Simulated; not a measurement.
## MoSi₂: a changed input and its effect

System: MoSi₂ (P2₁/m, 12 atoms in the cell).
Method of run A: DFT PBEsol, scalar-relativistic, plane waves, PAW, no spin polarisation.

The structure derives from an entry of the Crystallography Open Database. Text and figures count atoms from 1; the logs count them from 0 in places.

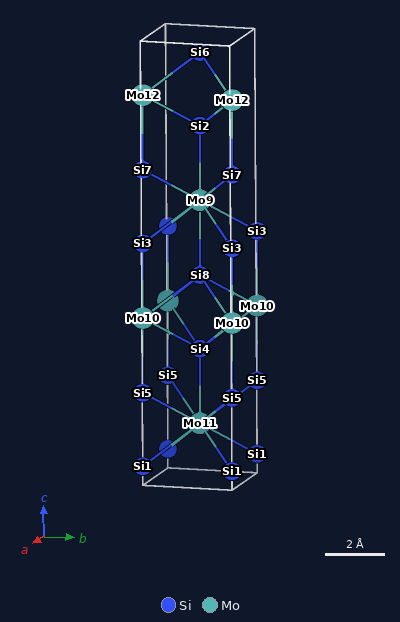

The structure as given in the input (ball-and-stick view of the cell of the calculation, seen slightly off an axis; atoms are numbered from 1 in the order of the input).

### Input, run A
```yaml
crystal:
  lattice:
    - [-3.1900701689, 0.0, 0.0]
    - [0.0, -3.1900701689, 0.0]
    - [-0.3190070169, 0.0, 15.6427680287]
  atoms:
    - { symbol: Si, position: [-0.0042529832, 0.0, 0.0425298324] }
    - { symbol: Si, position: [0.4207470168, 0.5, 0.7925298324] }
    - { symbol: Si, position: [-0.0542529832, 0.0, 0.5425298324] }
    - { symbol: Si, position: [0.4707470168, 0.5, 0.2925298324] }
    - { symbol: Si, position: [-0.0207470168, 0.0, 0.2074701676] }
    - { symbol: Si, position: [0.4042529832, 0.5, 0.9574701676] }
    - { symbol: Si, position: [-0.0707470168, 0.0, 0.7074701676] }
    - { symbol: Si, position: [0.4542529832, 0.5, 0.4574701676] }
    - { symbol: Mo, position: [0.4375, 0.5, 0.625] }
    - { symbol: Mo, position: [0.9625, 1.0, 0.375] }
    - { symbol: Mo, position: [0.4875, 0.5, 0.125] }
    - { symbol: Mo, position: [0.9125, 1.0, 0.875] }
basis:
  ecutwfc: 420
kpoints:
  mp_grid: { grid: [15, 15, 3] }
hamiltonian:
  xc: pbesol
scf:
  occupations: { method: gaussian, width: 0.15 }
output:
  forces: true
  stress: true
  eigenvalues: true
```

Launched with:
```bash
dft run input.yaml --threads 2 --pin off --max-ram 5120MiB --backend cpu --events-out ev --progress --plain --runs-dir out
```

Hardware: 2 threads of Intel Xeon @ 2.70GHz, 189 GiB of memory available, shared host.

### Output, shortened to warnings, some set-up lines, iterations and results (run A)
```
Basis set: ecut = 420 eV, 3125 PW (Γ), exchange–correlation on 48×48×216 points (8 copies of the dense FFT grid, shifted against one another)
Symmetry: 4 space group operations
k-points: 184 of 675
Initial density: superposition of atomic densities (neutral atoms: chi_scale 0, normalization atom), corrected by the library's trained network
[...]
SCF iter   1: F=—  HF=-24568.806932 eV  |F-HF|=—  |Δ(HF+E_count)|=         —  Δρ=5.27e-3  dr2=4.26e-2  ethr=1.77e-3  ⟨swp⟩=7.3  Hψ=43735  notcnv=0
SCF iter   2: F=—  HF=-24568.801744 eV  |F-HF|=—  |Δ(HF+E_count)|=   5.19e-3  Δρ=2.81e-3  dr2=1.69e-2  ethr=4.85e-5  ⟨swp⟩=1.4  Hψ=12198  notcnv=0
SCF iter   3: F=—  HF=-24568.799266 eV  |F-HF|=—  |Δ(HF+E_count)|=   2.48e-3  Δρ=3.95e-4  dr2=1.84e-3  ethr=1.92e-5  ⟨swp⟩=2.4  Hψ=13603  notcnv=0
SCF iter   4: F=—  HF=-24568.799146 eV  |F-HF|=—  |Δ(HF+E_count)|=   1.20e-4  Δρ=1.84e-4  dr2=4.71e-4  ethr=2.09e-6  ⟨swp⟩=2.2  Hψ=12745  notcnv=0
SCF iter   5: F=—  HF=-24568.799119 eV  |F-HF|=—  |Δ(HF+E_count)|=   2.73e-5  Δρ=7.43e-5  dr2=1.12e-4  ethr=5.35e-7  ⟨swp⟩=1.0  Hψ=9459  notcnv=0
SCF iter   6: F=—  HF=-24568.799111 eV  |F-HF|=—  |Δ(HF+E_count)|=   8.27e-6  Δρ=1.91e-5  dr2=3.42e-6  ethr=1.27e-7  ⟨swp⟩=1.1  Hψ=9491  notcnv=0
SCF iter   7: F=—  HF=-24568.799024 eV  |F-HF|=—  |Δ(HF+E_count)|=   8.74e-5  Δρ=6.17e-6  dr2=1.23e-7  ethr=3.88e-9  ⟨swp⟩=2.2  Hψ=12690  notcnv=0
SCF iter   8: F=-24568.799024 eV  HF=-24568.799024 eV  |F-HF|=4.73e-10  |Δ(HF+E_count)|=   1.83e-8  Δρ=7.31e-7  dr2=7.87e-10  ethr=1.14e-10  ⟨swp⟩=10.0  Hψ=41820  notcnv=0
SCF 1 converged in 8 iterations: F = -24568.799024 eV  dr2 = 7.87e-10
SCF converged after 8 iterations
Free energy (F): -24568.799024 eV
Harris-Foulkes:  -24568.799024 eV  (|F-HF|=4.73e-10)
Internal energy: -24568.787684 eV  (E = F + TS)
E sigma→0 (E₀):  -24568.793354 eV
Entropy (-TS):   -0.011340 eV (-0.945 meV/atom)
Fermi energy:    16.099249 eV
--- Per-component energies (eV) ---
  E_band       = -176.357492
  E_kinetic    = 2129.443885
  E_local      = -4576.892108  (includes V_loc(G=0)·N_el)
  E_nonlocal   = 780.002803
  E_hartree    = 1704.421182
  E_xc         = -1188.293013
  E_vxc        = -1316.649884  (∫ρ·V_xc dr)
  E_paw        = -16567.139474  (= ΣΔE_a)
  E_vpaw       = -601.105040  (= ΣTr[D̂ρ^β])
  E_aug_tail   = 0.000146  (compensation charges beyond the density's cutoff)
  E_ewald      = -6851.420787
  E_core_change = 1.089683  (= ΣΔE_core)
  E_smearing   = -0.011340  (= −TS)
  E_closure    = -0.000000  (closes the sum)
  Σ components = -24568.799024   (vs F -24568.799024, Δ=0.00e0)
--- Forces (eV/Å), atoms counted from 1 ---
  atom   1  Si     1.01659312     0.00000000     0.41953563
  atom   2  Si     0.02544503    -0.00000000    -0.00014637
  atom   3  Si     0.00427341     0.00000000     0.00433201
  atom   4  Si    -0.01192185    -0.00000000    -0.01332979
  atom   5  Si    -0.02544503     0.00000000     0.00014637
  atom   6  Si    -1.01659312    -0.00000000    -0.41953563
  atom   7  Si     0.01192185     0.00000000     0.01332979
  atom   8  Si    -0.00427341    -0.00000000    -0.00433201
  atom   9  Mo     0.00955588     0.00000000     0.00187204
  atom  10  Mo    -0.00955588    -0.00000000    -0.00187204
  atom  11  Mo     0.70203850     0.00000000     0.02181890
  atom  12  Mo    -0.70203850    -0.00000000    -0.02181890
  max |Σ_I F_I| component: 2.22e-16 eV/Å
--- Stress (GPa, compression-positive) ---
        0.194702      -0.000000       3.784220
       -0.000000       0.725800       0.000000
        3.784220       0.000000       0.489993
  P = ⅓ Tr σ = 0.4702 GPa (4.702 kbar)
```

For run B the input was changed thus:
```diff
-    - [-0.3190070169, 0.0, 15.6427680287]
+    - [-0.9570210507, 0.0, 15.6427680287]
-    - { symbol: Si, position: [-0.0042529832, 0.0, 0.0425298324] }
-    - { symbol: Si, position: [0.4207470168, 0.5, 0.7925298324] }
-    - { symbol: Si, position: [-0.0542529832, 0.0, 0.5425298324] }
-    - { symbol: Si, position: [0.4707470168, 0.5, 0.2925298324] }
-    - { symbol: Si, position: [-0.0207470168, 0.0, 0.2074701676] }
-    - { symbol: Si, position: [0.4042529832, 0.5, 0.9574701676] }
-    - { symbol: Si, position: [-0.0707470168, 0.0, 0.7074701676] }
-    - { symbol: Si, position: [0.4542529832, 0.5, 0.4574701676] }
-    - { symbol: Mo, position: [0.4375, 0.5, 0.625] }
-    - { symbol: Mo, position: [0.9625, 1.0, 0.375] }
-    - { symbol: Mo, position: [0.4875, 0.5, 0.125] }
-    - { symbol: Mo, position: [0.9125, 1.0, 0.875] }
+    - { symbol: Si, position: [-0.0127589497, 0.0, 0.0425298324] }
+    - { symbol: Si, position: [0.2622410503, 0.5, 0.7925298324] }
+    - { symbol: Si, position: [-0.1627589497, 0.0, 0.5425298324] }
+    - { symbol: Si, position: [0.4122410503, 0.5, 0.2925298324] }
+    - { symbol: Si, position: [-0.0622410503, 0.0, 0.2074701676] }
+    - { symbol: Si, position: [0.2127589497, 0.5, 0.9574701676] }
+    - { symbol: Si, position: [-0.2122410503, 0.0, 0.7074701676] }
+    - { symbol: Si, position: [0.3627589497, 0.5, 0.4574701676] }
+    - { symbol: Mo, position: [0.3125, 0.5, 0.625] }
+    - { symbol: Mo, position: [0.8875, 1.0, 0.375] }
+    - { symbol: Mo, position: [0.4625, 0.5, 0.125] }
+    - { symbol: Mo, position: [0.7375, 1.0, 0.875] }
```

Predict how the results change.

With the same functional and potentials, run B lies 148.4 meV per atom higher. The pressure goes from 0.47 to 3.68 GPa. The largest force goes from 1.100 to 3.626 eV/Å. The number of SCF iterations is the same.

### Output, shortened to warnings, some set-up lines, iterations and results (run B)
```
Basis set: ecut = 420 eV, 3125 PW (Γ), exchange–correlation on 48×48×216 points (8 copies of the dense FFT grid, shifted against one another)
Symmetry: 4 space group operations
k-points: 184 of 675
Initial density: superposition of atomic densities (neutral atoms: chi_scale 0, normalization atom), corrected by the library's trained network
[...]
SCF iter   1: F=—  HF=-24567.036783 eV  |F-HF|=—  |Δ(HF+E_count)|=         —  Δρ=6.66e-3  dr2=1.46e-1  ethr=1.77e-3  ⟨swp⟩=7.5  Hψ=44394  notcnv=0
SCF iter   2: F=—  HF=-24567.025437 eV  |F-HF|=—  |Δ(HF+E_count)|=   1.13e-2  Δρ=3.58e-3  dr2=7.38e-2  ethr=1.66e-4  ⟨swp⟩=1.0  Hψ=11960  notcnv=0
SCF iter   3: F=—  HF=-24567.019264 eV  |F-HF|=—  |Δ(HF+E_count)|=   6.17e-3  Δρ=6.22e-4  dr2=9.85e-3  ethr=8.39e-5  ⟨swp⟩=1.4  Hψ=10297  notcnv=0
SCF iter   4: F=—  HF=-24567.018806 eV  |F-HF|=—  |Δ(HF+E_count)|=   4.58e-4  Δρ=3.19e-4  dr2=1.19e-3  ethr=1.12e-5  ⟨swp⟩=1.3  Hψ=9743  notcnv=0
SCF iter   5: F=—  HF=-24567.018730 eV  |F-HF|=—  |Δ(HF+E_count)|=   7.59e-5  Δρ=1.07e-4  dr2=1.60e-4  ethr=1.35e-6  ⟨swp⟩=1.6  Hψ=10572  notcnv=0
SCF iter   6: F=—  HF=-24567.018718 eV  |F-HF|=—  |Δ(HF+E_count)|=   1.25e-5  Δρ=2.66e-5  dr2=3.13e-6  ethr=1.82e-7  ⟨swp⟩=1.4  Hψ=9620  notcnv=0
SCF iter   7: F=—  HF=-24567.018622 eV  |F-HF|=—  |Δ(HF+E_count)|=   9.57e-5  Δρ=5.45e-6  dr2=1.15e-7  ethr=3.56e-9  ⟨swp⟩=2.0  Hψ=14379  notcnv=0
SCF iter   8: F=-24567.018622 eV  HF=-24567.018622 eV  |F-HF|=3.88e-9  |Δ(HF+E_count)|=   1.48e-8  Δρ=1.08e-6  dr2=4.42e-9  ethr=1.14e-10  ⟨swp⟩=10.3  Hψ=41310  notcnv=0
SCF 1 converged in 8 iterations: F = -24567.018622 eV  dr2 = 4.42e-9
SCF converged after 8 iterations
Free energy (F): -24567.018622 eV
Harris-Foulkes:  -24567.018622 eV  (|F-HF|=3.88e-9)
Internal energy: -24567.000702 eV  (E = F + TS)
E sigma→0 (E₀):  -24567.009662 eV
Entropy (-TS):   -0.017920 eV (-1.493 meV/atom)
Fermi energy:    16.000517 eV
--- Per-component energies (eV) ---
  E_band       = -177.472959
  E_kinetic    = 2132.299931
  E_local      = -4576.496404  (includes V_loc(G=0)·N_el)
  E_nonlocal   = 783.039409
  E_hartree    = 1701.329810
  E_xc         = -1188.965023
  E_vxc        = -1317.396385  (∫ρ·V_xc dr)
  E_paw        = -16567.656724  (= ΣΔE_a)
  E_vpaw       = -601.581466  (= ΣTr[D̂ρ^β])
  E_aug_tail   = 0.000146  (compensation charges beyond the density's cutoff)
  E_ewald      = -6851.641530
  E_core_change = 1.089683  (= ΣΔE_core)
  E_smearing   = -0.017920  (= −TS)
  E_closure    = 0.000000  (closes the sum)
  Σ components = -24567.018622   (vs F -24567.018622, Δ=0.00e0)
--- Forces (eV/Å), atoms counted from 1 ---
  atom   1  Si     1.90120237     0.00000000     3.08769318
  atom   2  Si     0.02416789    -0.00000000    -0.01063339
  atom   3  Si     0.00713414    -0.00000000    -0.02629490
  atom   4  Si    -0.00578233    -0.00000000    -0.17692804
  atom   5  Si    -0.02416789     0.00000000     0.01063339
  atom   6  Si    -1.90120237    -0.00000000    -3.08769318
  atom   7  Si     0.00578233     0.00000000     0.17692804
  atom   8  Si    -0.00713414     0.00000000     0.02629490
  atom   9  Mo     0.04039744     0.00000000     0.00167344
  atom  10  Mo    -0.04039744    -0.00000000    -0.00167344
  atom  11  Mo     1.47041207     0.00000000     0.33852344
  atom  12  Mo    -1.47041207    -0.00000000    -0.33852344
  max |Σ_I F_I| component: 4.44e-16 eV/Å
--- Stress (GPa, compression-positive) ---
        0.325266      -0.000000       7.651528
       -0.000000       6.107952       0.000000
        7.651527       0.000000       4.603711
  P = ⅓ Tr σ = 3.6790 GPa (36.790 kbar)
```

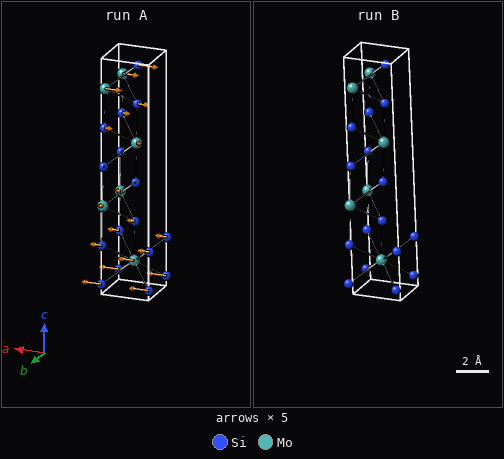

The two input geometries at one scale (ball-and-stick view of the cell of the calculation, seen at an oblique angle). The orange arrows on the first give the shifts of the atoms relative to the cell, with their mean removed, magnified 5 times. The largest moves relative to the cell, 0.29 Å, are those of Si atoms. Largest moves by element: Si 0.29 Å, Mo 0.24 Å. (The mean shift of all atoms is removed.) The drawn cell changes at constant volume: a = b stay at 3.190 Å, c 15.646 → 15.672 Å (+0.2 %), β 88.8° → 86.5°. Among the contacts that change: Si–Si 2.438 → 2.173 Å, Mo–Si 2.640 → 2.790 Å.

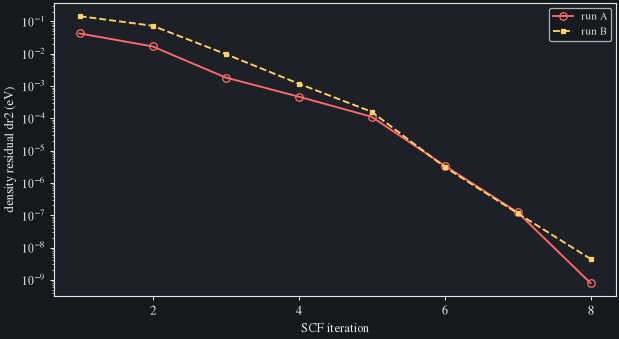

Convergence of the two runs: density residual dr2 against the SCF iteration. Run A takes 8 iterations in all, and run B takes 8.

### The two runs side by side

| quantity | run A | run B |
| --- | --- | --- |
| outcome | converged | converged |
| free energy per atom (eV) | −2047.3999 | −2047.2516 |
| energy per atom, smearing taken to zero (eV) | −2047.3994 | −2047.2508 |
| gap on the mesh (eV) | 0.00 | 0.00 |
| pressure (GPa) | 0.47 | 3.68 |
| largest force (eV/Å) | 1.100 | 3.626 |
| SCF iterations | 8 | 8 |
| irreducible k-points | 184 | 184 |
| plane waves at Γ | 3125 | 3125 |
| wall time (shared host) | 52 s | 49 s |
